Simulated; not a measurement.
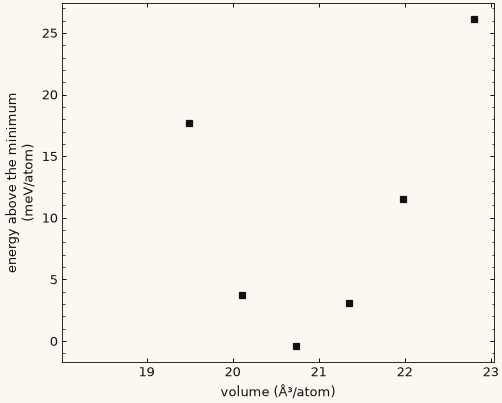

The picture above shows the energy above the minimum against volume for ZrSiTe, space group P4/nmm (No. 129).

Cell as given: a = 3.689 Å, b = 3.689 Å, c = 9.142 Å, α = 90.00°, β = 90.00°, γ = 90.00°; 6 atoms.

Method: third-order Birch-Murnaghan fit to density functional energies at scaled volumes of the given relaxed cell, shape and atoms relaxed at each volume (as far as symmetry leaves them free); energies count from the fitted minimum; plane waves with PAW datasets, Γ-centred k mesh. Level: PBE with D3(BJ), no spin polarisation.

wave cutoff 420 eV; k mesh 10×10×4; occupations Gaussian; smearing width 0.1 eV.

The points at volume 18.247 Å³/atom and 18.869 Å³/atom are left out of the plot. What values does the calculation give there?

```
volume (Å³/atom)  energy above the minimum (meV/atom)
          18.247                                 87.1
          18.869                                 44.3
```

Note: pressure derivative unusual.

Wall times with 6 atoms in the input, where recorded: PBE+D3(BJ) fixed-volume relaxation (7 runs), 49 to 89 s each; PBE+D3(BJ) cell relaxation, 1.7 min. They ran on one thread of Intel Xeon 6975P-C (Granite Rapids). Each time covers all that its run computed. The hosts were shared, and the program was a development build.
